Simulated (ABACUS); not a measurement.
**Run report: AgCl, geometry relaxation (part 3 of 3)**

AgCl (Fm-3m, 2 atoms in the cell); Kohn-Sham DFT of a periodic cell, PBE, SG15 ONCV 1.2 PBE, no spin polarisation (ABACUS 3.10.1); cutoff 1360.57 eV, 7×7×7 k-mesh, fermi-dirac of 0.05 eV. The structure derives from an entry of the Crystallography Open Database.

Geometry of the input (Å; fractional positions):
```
0.0000  2.7350  2.7350
2.7350  0.0000  2.7350
2.7350  2.7350  0.0000
Ag 0.0000  0.0000  0.0000
Cl 0.5000  0.5000  0.5000
```

### Output, continued
```
----------------------------------------------------------
     Energy           Rydberg                 eV
----------------------------------------------------------
 E_KohnSham     -317.8900371070      -4325.1158420870
 E_KS(sigma->0) -317.8900370544      -4325.1158413716
 E_Harris       -317.8900318562      -4325.1157706460
 E_band         -27.2310336493       -370.4972200598
 E_one_elec     -178.1443998787      -2423.7789051406
 E_Hartree      96.9705885334        1319.3525424672
 E_xc           -33.0131817365       -449.1673807254
 E_Ewald        -203.7030439201      -2771.5220972575
 E_entropy(-TS) -0.0000001052        -0.0000014308
 E_descf        0.0000000000         0.0000000000
 E_exx          0.0000000000         0.0000000000
 E_Fermi        0.5897977356         8.0246098713
----------------------------------------------------------

 charge density convergence is achieved
 final etot is -4325.11584208704 eV
 EFERMI = 8.02460987132 eV

 STATE ENERGY(eV) AND OCCUPATIONS    NSPIN == 1
 1/20 kpoint (Cartesian) = 0.00000 0.00000 0.00000 (1158 pws)
       1     -82.206386       0.005831
       2     -45.700515       0.005831
       3     -45.700515       0.005831
       4     -45.700515       0.005831
       5      -7.312676       0.005831
       6       5.221768       0.005831
       7       5.221768       0.005831
       8       5.221768       0.005831
       9       5.267078       0.005831
      10       5.267078       0.005831
      11       5.380866       0.005831
      12       5.380866       0.005831
      13       5.380866       0.005831
      14       8.447345       0.000001
      15      18.927319       0.000000
      16      18.927319       0.000000
      17      18.927319       0.000000

 2/20 kpoint (Cartesian) = 0.02535 0.02535 0.02535 (1172 pws)
       1     -82.206367       0.046647
       2     -45.700961       0.046647
       3     -45.700570       0.046647
       4     -45.700570       0.046647
       5      -7.245098       0.046647
       6       4.463212       0.046647
       7       4.557984       0.046647
       8       4.557984       0.046647
       9       5.283306       0.046647
      10       5.283306       0.046647
      11       5.510047       0.046647
      12       6.167349       0.046647
      13       6.167349       0.046647
      14       9.301896       0.000000
      15      17.443868       0.000000
      16      18.257852       0.000000
      17      18.257852       0.000000

 3/20 kpoint (Cartesian) = 0.05069 0.05069 0.05069 (1183 pws)
       1     -82.206329       0.046647
       2     -45.701983       0.046647
       3     -45.700693       0.046647
       4     -45.700693       0.046647
       5      -7.086413       0.046647
       6       3.402074       0.046647
       7       3.991249       0.046647
       8       3.991249       0.046647
       9       5.416166       0.046647
      10       5.416166       0.046647
      11       5.667543       0.046647
      12       6.933628       0.046647
      13       6.933628       0.046647
      14      10.820791       0.000000
      15      15.461671       0.000000
      16      16.646147       0.000000
      17      16.646147       0.000000

 4/20 kpoint (Cartesian) = 0.07604 0.07604 0.07604 (1170 pws)
       1     -82.206304       0.046647
       2     -45.702660       0.046647
       3     -45.700793       0.046647
       4     -45.700793       0.046647
       5      -6.951420       0.046647
       6       2.748819       0.046647
       7       3.689832       0.046647
       8       3.689832       0.046647
       9       5.526777       0.046647
      10       5.526777       0.046647
      11       5.813909       0.046647
      12       7.417342       0.046647
      13       7.417342       0.046647
      14      12.208854       0.000000
      15      14.139303       0.000000
      16      15.656641       0.000000
      17      15.656641       0.000000

 5/20 kpoint (Cartesian) = 0.00000 0.00000 0.05069 (1167 pws)
       1     -82.206361       0.034985
       2     -45.700907       0.034985
       3     -45.700693       0.034985
       4     -45.700693       0.034985
       5      -7.225774       0.034985
       6       3.992150       0.034985
       7       4.870812       0.034985
       8       4.870812       0.034985
       9       5.169111       0.034985
      10       5.298058       0.034985
      11       5.724370       0.034985
      12       5.724370       0.034985
      13       6.119441       0.034985
      14       9.634272       0.000000
      15      17.150561       0.000000
      16      18.237945       0.000000
      17      18.253177       0.000000

 6/20 kpoint (Cartesian) = 0.02535 0.07604 0.02535 (1172 pws)
       1     -82.206328       0.139942
       2     -45.701665       0.139942
       3     -45.700871       0.139942
       4     -45.700827       0.139942
       5      -7.104941       0.139942
       6       3.450511       0.139942
       7       4.285375       0.139942
       8       4.372530       0.139942
       9       5.248698       0.139942
      10       5.439311       0.139942
      11       5.712321       0.139942
      12       6.215559       0.139942
      13       6.700441       0.139942
      14      10.812244       0.000000
      15      15.375663       0.000000
      16      16.850557       0.000000
      17      17.530842       0.000000

[... levels at 14 further k points ...]

 correction force for each atom along direction 1 is -0.000000
 correction force for each atom along direction 2 is 0.000000
 correction force for each atom along direction 3 is 0.000000
------------------------------------------------------------------------------------------
 TOTAL-FORCE (eV/Angstrom)
------------------------------------------------------------------------------------------
                       Ag1         0.0000000000         0.0000000000         0.0000000000
                       Cl1         0.0000000000         0.0000000000         0.0000000000
------------------------------------------------------------------------------------------

----------------------------------------------------------------
 TOTAL-STRESS (KBAR)
----------------------------------------------------------------
        -0.1191924378        -0.0000000000         0.0000000000
         0.0000000000        -0.1191924378         0.0000000000
         0.0000000000         0.0000000000        -0.1191924378
----------------------------------------------------------------
 TOTAL-PRESSURE: -0.119192 KBAR

 Largest gradient in force is 0.000000 eV/A.
 Threshold is 0.010000 eV/A.

 Largest gradient in stress is 0.119192 kbar.
 Threshold is 0.500000 kbar.

 Relaxation is converged!

 --------------------------------------------
 !FINAL_ETOT_IS -4325.1158420870387999 eV
 --------------------------------------------
```

### Standard output
```
ABACUS v3.10.1

               Atomic-orbital Based Ab-initio Computation at UStc

%%%%%%%%%%%%%%%%%%%%%%%%%%%%%%%%%%%%%%%%%%%%%%%%%%%%%%%%%%%%%%%%%%%%%%%%%%%%%%%%%%%%%%%%%%%%%%%%%%%%%%%%%
 Warning: the number of valence electrons in pseudopotential > 11 for Ag: [Kr] 4d10 5s1
 Pseudopotentials with additional electrons can yield (more) accurate outcomes, but may be less efficient.
 If you're confident that your chosen pseudopotential is appropriate, you can safely ignore this warning.
%%%%%%%%%%%%%%%%%%%%%%%%%%%%%%%%%%%%%%%%%%%%%%%%%%%%%%%%%%%%%%%%%%%%%%%%%%%%%%%%%%%%%%%%%%%%%%%%%%%%%%%%%

 UNIFORM GRID DIM        : 48 * 48 * 48
 UNIFORM GRID DIM(BIG)   : 12 * 12 * 12
 ---------------------------------------------------------
 Cell relaxation calculations
 ---------------------------------------------------------
 SPIN    KPOINTS         PROCESSORS  THREADS     NBASE
 1       20              4           4           39
 ---------------------------------------------------------
 Use Systematically Improvable Atomic bases
 ---------------------------------------------------------
 ELEMENT ORBITALS        NBASE       NATOM       XC
 Ag      3s2p2d1f-7au    26          1
 Cl      2s2p1d-7au      13          1
 ---------------------------------------------------------
 Initial plane wave basis and FFT box
 ---------------------------------------------------------
 -------------------------------------------
 STEP OF RELAXATION : 1
 -------------------------------------------
 START CHARGE      : atomic
 ITER       ETOT/eV          EDIFF/eV         DRHO     TIME/s
 GE1     -4.32464066e+03   0.00000000e+00   4.9648e-02   0.33
 GE2     -4.32499052e+03  -3.49859562e-01   1.7351e-02   0.32
 GE3     -4.32506079e+03  -7.02751983e-02   6.2251e-03   0.25
 GE4     -4.32506345e+03  -2.65681184e-03   1.4461e-03   0.26
 GE5     -4.32506377e+03  -3.15342903e-04   2.7959e-04   0.27
 GE6     -4.32506377e+03  -9.06297576e-07   4.3134e-05   0.25
 GE7     -4.32506377e+03  -5.08161878e-07   7.9188e-06   0.26
 GE8     -4.32506377e+03  -4.53905168e-09   1.8449e-07   0.34
 GE9     -4.32506377e+03  -2.52899966e-10   4.3002e-08   0.35
----------------------------------------------------------------
 TOTAL-STRESS (KBAR)
----------------------------------------------------------------
        47.6244949573         0.0000000000         0.0000000000
         0.0000000000        47.6244949573         0.0000000000
         0.0000000000         0.0000000000        47.6244949573
----------------------------------------------------------------
 TOTAL-PRESSURE: 47.624495 KBAR

 ETOT DIFF (eV)       : 0.000000
 LARGEST GRAD (eV/A)  : 0.000000
 -------------------------------------------
 STEP OF RELAXATION : 2
 -------------------------------------------
 ITER       ETOT/eV          EDIFF/eV         DRHO     TIME/s
 GE1     -4.32511331e+03   0.00000000e+00   6.0848e-03   0.26
 GE2     -4.32511563e+03  -2.31785036e-03   1.7148e-03   0.32
 GE3     -4.32511583e+03  -2.07003499e-04   6.4519e-04   0.33
 GE4     -4.32511584e+03  -7.96114707e-06   7.9975e-05   0.32
 GE5     -4.32511584e+03  -1.54684369e-06   3.1573e-05   0.28
 GE6     -4.32511584e+03  -1.74995949e-08   1.5023e-06   0.22
 GE7     -4.32511584e+03   3.01623812e-10   5.9555e-08   0.22
----------------------------------------------------------------
 TOTAL-STRESS (KBAR)
----------------------------------------------------------------
        -0.1191924378        -0.0000000000         0.0000000000
         0.0000000000        -0.1191924378         0.0000000000
         0.0000000000         0.0000000000        -0.1191924378
----------------------------------------------------------------
 TOTAL-PRESSURE: -0.119192 KBAR

 ETOT DIFF (eV)       : -0.052075
 LARGEST GRAD (eV/A)  : 0.000000
```

### File mulliken.txt
```
 1
CALCULATE THE MULLIkEN ANALYSIS FOR EACH ATOM
 Total charge:	26
Decomposed Mulliken populations
0                             Zeta of Ag              Spin 1
s                                      0              2.0003
s                                      1              0.3242
s                                      2             -0.0170
SUM OVER M+Zeta                                       2.3075

pz                                     0              2.0022
px                                     0              2.0028
py                                     0              2.0014
SUM OVER M                                            6.0064
pz                                     1              0.0762
px                                     1              0.0970
py                                     1              0.0388
SUM OVER M                                            0.2121
SUM OVER M+Zeta                                       6.2185

dz^2                                   0              1.9886
dxz                                    0              1.9913
dyz                                    0              1.9875
dx^2-y^2                               0              1.9752
dxy                                    0              1.9742
SUM OVER M                                            9.9168
dz^2                                   1              0.0190
dxz                                    1              0.0055
dyz                                    1              0.0104
dx^2-y^2                               1              0.0137
dxy                                    1              0.0154
SUM OVER M                                            0.0640
SUM OVER M+Zeta                                       9.9807

fz^3                                   0              0.0069
fxz^2                                  0              0.0031
fyz^2                                  0              0.0040
fzx^2-zy^2                             0              0.0017
fxyz                                   0              0.0005
fx^3-3*xy^2                            0              0.0085
f3yx^2-y^3                             0              0.0084
SUM OVER M                                            0.0331
SUM OVER M+Zeta                                       0.0331

SUM OVER M+Zeta+L                                    18.5398

Total Charge on atom:                 Ag             18.5398


1                             Zeta of Cl              Spin 1
s                                      0              1.9638
s                                      1              0.0037
SUM OVER M+Zeta                                       1.9675

pz                                     0              1.7764
px                                     0              1.8458
py                                     0              1.7814
SUM OVER M                                            5.4037
pz                                     1              0.0054
px                                     1              0.0029
py                                     1             -0.0003
SUM OVER M                                            0.0079
SUM OVER M+Zeta                                       5.4116

dz^2                                   0              0.0196
dxz                                    0              0.0087
dyz                                    0              0.0095
dx^2-y^2                               0              0.0261
dxy                                    0              0.0173
SUM OVER M                                            0.0811
SUM OVER M+Zeta                                       0.0811

SUM OVER M+Zeta+L                                     7.4602

Total Charge on atom:                 Cl              7.4602
```

### Trajectory as extended XYZ (Å, eV, eV/Å), 2 frames, from step=0 to step=1
```
2
Lattice="0.0000 2.7350 2.7350 2.7350 0.0000 2.7350 2.7350 2.7350 0.0000" Properties=species:S:1:pos:R:3:forces:R:3 step=0 energy=-4325.06377 pressure_GPa=4.76
Ag    0.0000    0.0000    0.0000    0.0000   0.0000   0.0000
Cl    2.7350    2.7350    2.7350    0.0000   0.0000   0.0000
2
Lattice="0.0000 2.8182 2.8182 2.8182 -0.0000 2.8182 2.8182 2.8182 -0.0000" Properties=species:S:1:pos:R:3:forces:R:3 step=1 energy=-4325.11584 pressure_GPa=-0.01
Ag    0.0000    0.0000    0.0000    0.0000   0.0000   0.0000
Cl    2.8182    2.8182    2.8182    0.0000   0.0000   0.0000
```

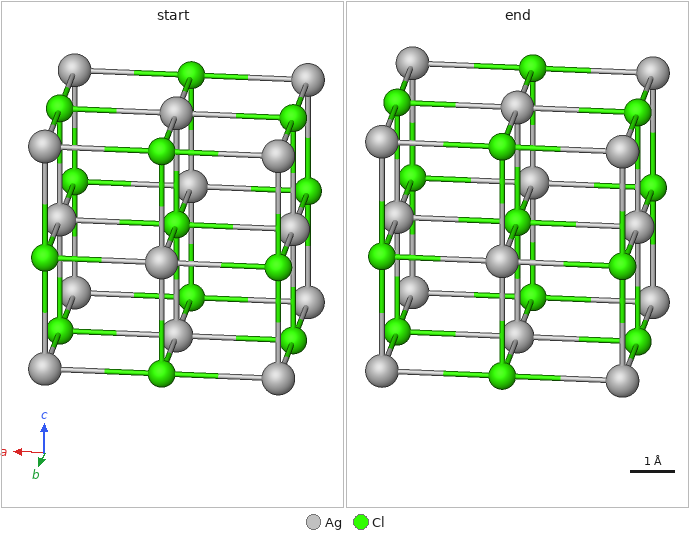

**Figure 1.** Before (left) and after (right) the relaxation, at one scale (ball-and-stick view of the cell 4 times as large as that of the calculation, set on its symmetry axes, seen at an oblique angle). After 1 geometry step the energy has fallen by 52.1 meV per cell of the calculation. All forces vanish by symmetry, so only the cell relaxes. The pressure goes from 4.76 to −0.01 GPa. No atom moves by more than 0.005 Å relative to the cell. The volume changes by +9.4 %, with a = b = c 5.470 → 5.636 Å (+3.0 %). Distances before and after: Ag1–Cl2 2.735 → 2.818 Å. The space group stays Fm-3m (No. 225). (Atoms are counted from 1 in the order of the input.)

### Key numbers

- outcome: converged
- space group (tolerance 0.01 Å): Fm-3m (225)
- electrons treated: 26
- free energy: −4325.1158 eV
- Fermi energy: 8.025 eV
- pressure: −0.01 GPa
- final volume: 44.76 Å³
- largest force (length of the vector) at the end: under 0.001 eV/Å
- final cell: a = 3.985 Å, b = 3.985 Å, c = 3.985 Å, α = 60.00°, β = 60.00°, γ = 60.00°
- wall time: 6.4 s (CPU time 24 s)
- peak memory: 0.44 GiB

Points of doubt noted for this run: home made orbitals.

Hardware: 4 MPI ranks of Intel Xeon Platinum 8559C (Emerald Rapids). The host was shared with other jobs.
